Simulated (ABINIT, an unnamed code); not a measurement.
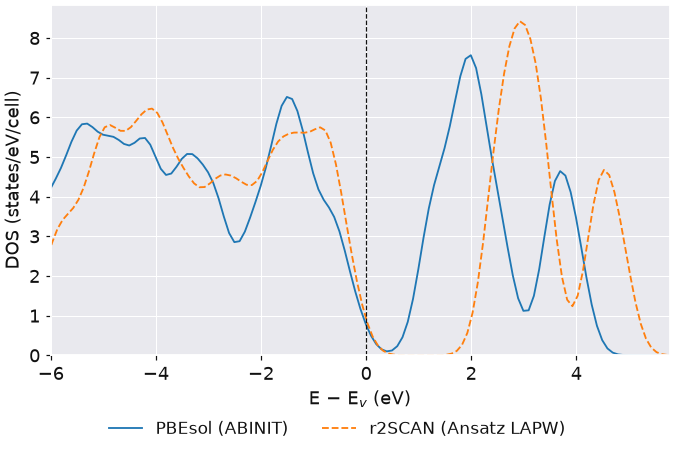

Total densities of states of MnO₂, space group P6_3/mmc, 6 atoms in the cell (a = 2.855 Å, c = 10.222 Å (hexagonal axes)), by two methods on the same cell. The DOS curves are built from the levels of the k mesh with Gaussians 0.55 eV wide, which also blur the band edges; ripples of that width can come from the mesh. Each is counted from its own valence-band top.

Q: How do the methods compare?

A: PBEsol (ABINIT) gives a gap of 0.78 eV and r2SCAN (unnamed-code LAPW) gives a gap of 2.04 eV.

Settings. PBEsol (ABINIT): JTH PAW PBE v2.0, collinear spin, ferromagnetic start, no spin-orbit coupling, 9×9×3 k mesh, 707 eV cutoff, Fermi-Dirac smearing of 0.05 eV (ABINIT). r2SCAN (unnamed-code LAPW): all-electron LAPW, collinear spin, ferromagnetic start, no spin-orbit coupling, 11×11×3 k mesh, Fermi-Dirac smearing of 0.05 eV (unnamed code).

Gaps are the smallest over all k points computed. The two runs differ in program as well. The run ends ferromagnetic, with 6.00 μB a cell. The magnetic state is the one that this start led to; another may lie lower. LDA, GGA and most meta-GGA functionals understate gaps. Most measured crystals of this composition in the Crystallography Open Database have another space group (No. 136). PBEsol (ABINIT): the PAW data sets were made with another functional.

Wall times with 6 atoms in the input: r2SCAN band structure in the unnamed code, 2.3 min on 4 threads of Intel Xeon at 2.5 GHz (Skylake/Cascade Lake). The times give a sense of scale. The hosts were shared, so the times are rough. The unnamed code was a development build.
